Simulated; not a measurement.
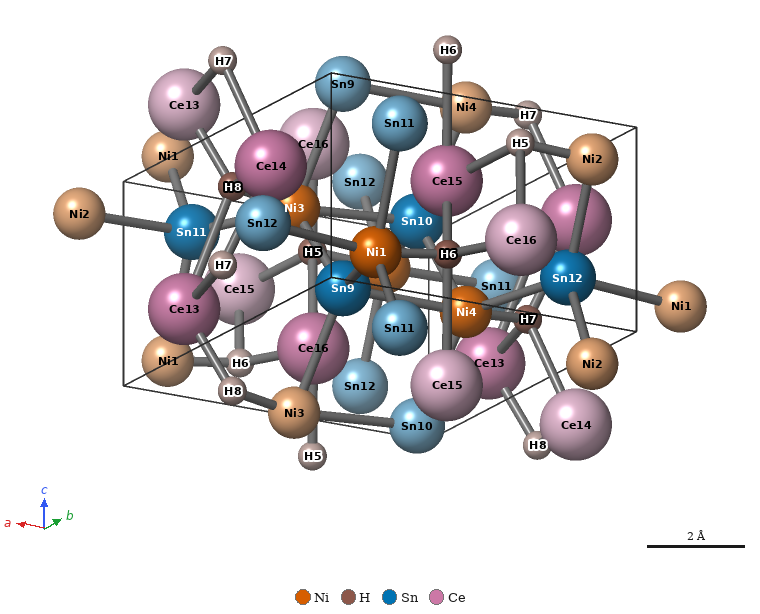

Fig. 1: The structure as given in the input (ball-and-stick view of the cell of the calculation, seen at an oblique angle; neighbours outside the cell are drawn fainter; atoms are numbered from 1 in the order of the input).

## Density-of-states calculation of CeNiSnH (part 1 of 2)

System: CeNiSnH (Pna2₁, 16 atoms in the cell).
Method: DFT with PBE, PAW plane waves, no spin polarisation.

The structure derives from an entry of the Crystallography Open Database. Figures and captions count atoms from 1; the log counts them from 0 in places.

## Output
```
Warning: checkpoint.read: basis.xc_grid differs: saved 1, current 2 (points along each axis for each point of the dense box; where the key is left out runs that use forces, runs that use the stress, dielectric runs by a finite field, finite-displacement phonons, runs of phonons.displacement_patterns under a GGA or a meta-GGA, phonons by method: dfpt, dielectric runs by the response, runs on support functions, runs on PAW files under a meta-GGA or a hybrid on one, runs at kind: all_electron or under a hybrid on a GGA, runs under a text's formulas of a gradient, and runs on PAW files that evaluate rPW86 or Becke's exchange or LYP's correlation can take a finer level, which can go by the root key accuracy; a number is taken as typed: the saved number, typed, holds this deck to the state's level, where the deck is accepted there); the SCF iterates at this deck's level from the saved density; a trajectory continued from that state goes on on another energy surface; basis.xc_grid: 1, typed and accepted, keeps it on the saved one
Ce: projections on atomic orbitals take those of the free atom [Kr 4d10] 4f1 5s2 5p6 5d1 6s2, of charge +0.00 (hamiltonian.pseudopotentials.projection_atoms); the dataset's partial waves leave at most 1.4e-5 of an orbital's norm unspanned inside its sphere
band count auto-derived: 126 (N_el = 180.0; filled up to band 90; 108 by the electrons, moments and atoms)
Engine: dft, aarch64-unknown-linux-gnu
Pseudopotentials: kind: paw
Pseudopotential: Ni, paw, valence charge 18, recommended cutoff 420 eV (normal), Ni.paw
Pseudopotential: H, paw, valence charge 1, recommended cutoff 420 eV (normal), H.paw
Pseudopotential: Sn, paw, valence charge 14, recommended cutoff 420 eV (normal), Sn.paw
Pseudopotential: Ce, paw, valence charge 12, recommended cutoff 420 eV (normal), Ce.paw
Functional definition: PBE
  parameter kappa = 0.804
  parameter beta = 0.06672455060314922
  exchange = pbe_x(kappa = kappa, mu = beta*pi^2/3)
  correlation = pbe_c(beta = beta)
Crystal: 16 atoms, lattice volume = 279.991 Å³
Basis set: ecut = 420 eV, 5511 PW (Γ), exchange–correlation on 100×120×60 points (8 copies of the dense FFT grid, shifted against one another)
Bands: 126, of which v1, the nominal top of the filled ones, is band 90 counted from 1 (89 counted from 0)
Symmetry: 4 space group operations
Space group: Pna21 (ITA 33), of the structure as read, at distance tolerance 6.5e-5 Å
k-points: 12 of 24 (time reversal used)
Non-local potential: Ni, projectors of the file, l = 0: 3, l = 1: 2, l = 2: 3, l = 3: 1
Non-local potential: H, projectors of the file, l = 0: 2, l = 1: 1
Non-local potential: Sn, projectors of the file, l = 0: 2, l = 1: 2, l = 2: 2, l = 3: 2
Non-local potential: Ce, projectors of the file, l = 0: 3, l = 1: 2, l = 2: 2, l = 3: 3
PAW form: soft (Blöchl's): semilocal exchange-correlation on the pseudo side does not see the compensation charge
PAW one-centre angular grid: Ni, 590 points (default); XC on 64 Gauss nodes
PAW one-centre angular grid: H, 110 points (default); XC on 64 Gauss nodes
PAW one-centre angular grid: Sn, 590 points (default); XC on 64 Gauss nodes
PAW one-centre angular grid: Ce, 590 points (default); XC on 64 Gauss nodes
Initial density: read from a saved state, or passed on in memory by an earlier SCF of this step, an earlier step, the calling program or the single point that the run made first
Initial wavefunctions: pseudopotential atomic-orbital guess
Functional: x = pbe(κ = 0.804, μ = 0.2195149727645171), c = pbe(β = 0.06672455060314922)
iter 1 solved again at ethr=3.95e-5 eV; its pass at ethr=3.10e-3 eV (dr2=7.12e-2 eV) is discarded
SCF iter   1: F=—  HF=-73830.140372 eV  |F-HF|=—  |Δ(HF+E_count)|=         —  Δρ=4.75e-3  dr2=7.26e-2  ethr=3.95e-5  ⟨swp⟩=2.0  Hψ=8733  notcnv=0
preconditioner: auto → Kerker (q_TF=auto, 2.535 Å⁻¹)  [metal: Δε(μ)=0.034 eV  Ē_g=11.346 eV  σ=0.100 eV  W_gap=0.08  n_scr=72 (ndim 8)  ℏωp=26.3 eV  f_vac=0.002  D(μ)=24.79/eV (n_scr^D=302)]
SCF iter   2: F=—  HF=-73830.139153 eV  |F-HF|=—  |Δ(HF+E_count)|=   1.22e-3  Δρ=2.38e-3  dr2=1.99e-2  ethr=3.95e-5  ⟨swp⟩=1.0  Hψ=1512  notcnv=0
SCF iter   3: F=—  HF=-73830.138748 eV  |F-HF|=—  |Δ(HF+E_count)|=   4.04e-4  Δρ=3.80e-4  dr2=3.95e-4  ethr=1.10e-5  ⟨swp⟩=1.1  Hψ=1551  notcnv=0
SCF iter   4: F=—  HF=-73830.138674 eV  |F-HF|=—  |Δ(HF+E_count)|=   7.41e-5  Δρ=1.53e-4  dr2=3.95e-5  ethr=2.19e-7  ⟨swp⟩=2.0  Hψ=2231  notcnv=0
SCF iter   5: F=—  HF=-73830.138378 eV  |F-HF|=—  |Δ(HF+E_count)|=   2.96e-4  Δρ=5.74e-5  dr2=9.07e-6  ethr=2.20e-8  ⟨swp⟩=2.2  Hψ=2131  notcnv=0
SCF iter   6: F=—  HF=-73830.138378 eV  |F-HF|=—  |Δ(HF+E_count)|=   4.51e-7  Δρ=2.32e-5  dr2=1.51e-6  ethr=5.04e-9  ⟨swp⟩=2.5  Hψ=2314  notcnv=0
SCF iter   7: F=—  HF=-73830.138378 eV  |F-HF|=—  |Δ(HF+E_count)|=   3.57e-8  Δρ=1.53e-5  dr2=3.37e-7  ethr=8.39e-10  ⟨swp⟩=2.8  Hψ=2425  notcnv=0
SCF iter   8: F=-73830.138378 eV  HF=-73830.138378 eV  |F-HF|=5.78e-8  |Δ(HF+E_count)|=   1.77e-7  Δρ=4.05e-6  dr2=6.71e-8  ethr=5.56e-11  ⟨swp⟩=8.5  Hψ=10980  notcnv=0
SCF 1 converged in 8 iterations: F = -73830.138378 eV  dr2 = 6.71e-8
  greatest PAW one-centre occupation: 1.001 electrons in one spin orbital (limit 2), on the Ni atom at site 1 (counted from 0), in its partial waves of l = 1
```

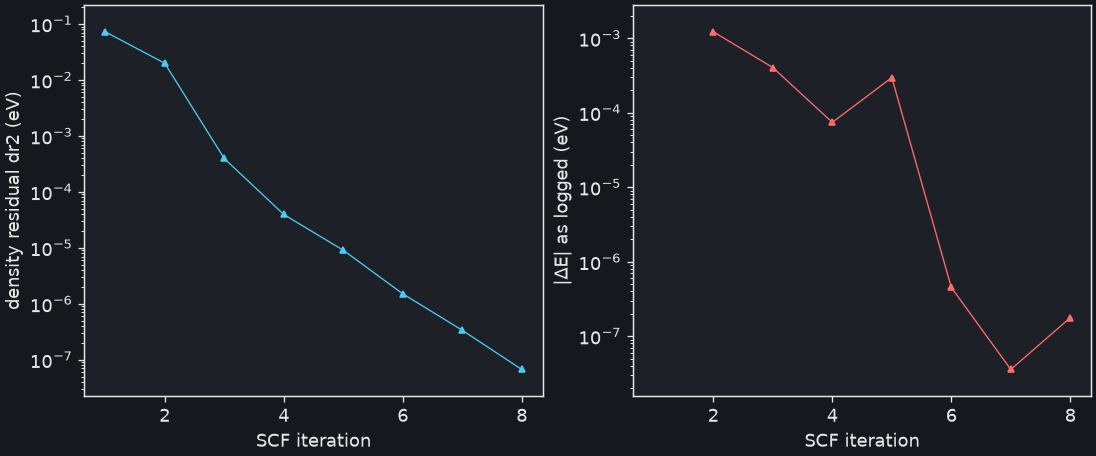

Fig. 2: Convergence of the self-consistent field: density residual dr2 and size of the energy change against the SCF iteration. The residual falls at every step.

```
SCF converged after 8 iterations
Free energy (F): -73830.138378 eV
Harris-Foulkes:  -73830.138378 eV  (|F-HF|=5.78e-8)
Internal energy: -73829.191565 eV  (E = F + TS)
E sigma→0 (E₀):  -73829.664971 eV
Entropy (-TS):   -0.946813 eV (-59.176 meV/atom)
Fermi energy:    13.173765 eV
--- Per-component energies (eV) ---
  E_band       = -1713.986119
  E_kinetic    = 3422.208869
  E_local      = -23622.383525  (includes V_loc(G=0)·N_el)
  E_nonlocal   = 2256.854571
  E_hartree    = 10752.138610
  E_xc         = -2798.027212
  E_vxc        = -1859.658152  (∫ρ·V_xc dr)
  E_paw        = -44997.819396  (= ΣΔE_a)
  E_vpaw       = -3415.288550  (= ΣTr[D̂ρ^β])
  E_aug_tail   = -0.002514  (compensation charges beyond the density's cutoff)
  E_ewald      = -18842.160968
  E_smearing   = -0.946813  (= −TS)
  E_closure    = 0.000000  (closes the sum)
  Σ components = -73830.138378   (vs F -73830.138378, Δ=0.00e0)
--- Forces (eV/Å), atoms counted from 1 ---
  atom   1  Ni    -0.03437206    -0.04039215     0.42049256
  atom   2  Ni     0.03437206     0.04039215     0.42049256
  atom   3  Ni     0.03437206    -0.04039215     0.42049256
  atom   4  Ni    -0.03437206     0.04039215     0.42049256
  atom   5  H      0.02256087    -0.08227149    -0.38574530
  atom   6  H     -0.02256087     0.08227149    -0.38574530
  atom   7  H     -0.02256087    -0.08227149    -0.38574530
  atom   8  H      0.02256087     0.08227149    -0.38574530
  atom   9  Sn    -0.22343595    -0.17442892    -0.98768260
  atom  10  Sn     0.22343595     0.17442892    -0.98768260
  atom  11  Sn     0.22343595    -0.17442892    -0.98768260
  atom  12  Sn    -0.22343595     0.17442892    -0.98768260
  atom  13  Ce     0.00548437     0.11299702     0.95295262
  atom  14  Ce    -0.00548437    -0.11299702     0.95295262
  atom  15  Ce    -0.00548437     0.11299702     0.95295262
  atom  16  Ce     0.00548437    -0.11299702     0.95295262
  max |Σ_I F_I| component: 6.91e-5 eV/Å
--- Stress (GPa, compression-positive) ---
       -2.627991       0.000000       0.000000
        0.000000      -4.595546       0.000000
        0.000000       0.000000      -2.797906
  P = ⅓ Tr σ = -3.3405 GPa (-33.405 kbar)
--- Band table (eV; the first three rows and the last of 12) ---
  k-point 0: bands = ["-89.8670", "-89.8670", "-89.8670", "-89.8670", "-50.3851", "-50.3851", "-50.3851", "-50.3850", "-50.2441", "-50.2441", "-50.2441", "-50.2441", "-50.1773", "-50.1773", "-50.1772", "-50.1772", "-21.4690", "-21.4411", "-21.4236", "-21.3969", "-7.8143", "-7.8121", "-7.7983", "-7.7952", "-7.7939", "-7.7929", "-7.7777", "-7.7764", "-7.7760", "-7.7736", "-7.7637", "-7.7605", "-7.7600", "-7.7586", "-7.7461", "-7.7457", "-7.7431", "-7.7398", "-7.7307", "-7.7281", "-4.6303", "-4.5829", "-4.5094", "-4.4755", "-4.2954", "-4.2046", "-4.1841", "-4.1763", "-4.1658", "-4.1099", "-4.0252", "-3.9736", "3.9807", "5.3701", "6.0685", "6.5468", "7.3274", "7.4134", "8.0486", "8.4085", "9.8325", "10.1971", "10.2481", "10.3892", "10.4551", "10.5627", "10.7306", "10.9799", "11.0173", "11.0746", "11.1517", "11.2299", "11.2458", "11.3849", "11.4361", "11.4466", "11.4806", "11.6112", "11.7387", "11.7442", "11.9155", "12.1724", "12.2810", "12.3622", "12.4334", "12.6114", "12.7267", "13.1910", "13.2490", "13.3258", "13.3455", "13.3940", "13.4304", "13.4550", "13.4570", "13.4898", "13.4995", "13.5107", "13.5212", "13.5332", "13.5449", "13.5571", "13.5892", "13.5951", "13.6030", "13.6183", "13.6348", "13.6446", "13.6619", "13.6773", "13.6898", "13.6969", "13.6975", "13.8043", "13.8846", "14.0651", "14.2275", "14.3190", "14.3999", "14.5999", "15.0330", "15.1348", "15.3019", "15.3189", "15.5581", "15.6833"]
  k-point 1: bands = ["-89.8670", "-89.8670", "-89.8670", "-89.8670", "-50.3851", "-50.3851", "-50.3851", "-50.3850", "-50.2442", "-50.2441", "-50.2441", "-50.2441", "-50.1773", "-50.1773", "-50.1772", "-50.1772", "-21.4613", "-21.4415", "-21.4165", "-21.3976", "-7.8142", "-7.8084", "-7.7989", "-7.7962", "-7.7923", "-7.7865", "-7.7805", "-7.7774", "-7.7768", "-7.7754", "-7.7620", "-7.7600", "-7.7588", "-7.7578", "-7.7518", "-7.7511", "-7.7390", "-7.7350", "-7.7319", "-7.7267", "-4.5917", "-4.5482", "-4.4927", "-4.4622", "-4.4298", "-4.3404", "-4.2688", "-4.1841", "-4.1552", "-4.1543", "-4.0126", "-3.9733", "4.5490", "5.5620", "6.2746", "6.3751", "7.6348", "7.7768", "7.9739", "8.4347", "9.3249", "9.8623", "10.1381", "10.2412", "10.4779", "10.6435", "10.6809", "10.7613", "10.8337", "11.0991", "11.1639", "11.2567", "11.3079", "11.4271", "11.4592", "11.5262", "11.5444", "11.5727", "11.6927", "11.7486", "11.7607", "11.7626", "12.0202", "12.0535", "12.0956", "12.4298", "12.7713", "12.8397", "13.2970", "13.3094", "13.3398", "13.3995", "13.4153", "13.4534", "13.4683", "13.4938", "13.4992", "13.5019", "13.5025", "13.5289", "13.5556", "13.5561", "13.5693", "13.5967", "13.6008", "13.6101", "13.6166", "13.6185", "13.6414", "13.6458", "13.6757", "13.6785", "13.6836", "13.7488", "13.7836", "13.8256", "13.8971", "14.0090", "14.4177", "14.6279", "14.7144", "15.0086", "15.4344", "15.9700", "15.9746", "16.0356"]
```

Time and hardware: the run behind this (16 atoms in its input) took 3.8 min of wall time on one thread of Arm Neoverse V1, with a peak memory of 0.72 GiB. The command was `dft run input.yaml --threads 1 --pin off --max-ram 2560MiB --backend cpu --events-out ev --progress --plain --runs-dir out`. The host was shared, so the time is rough. The program was a development build.
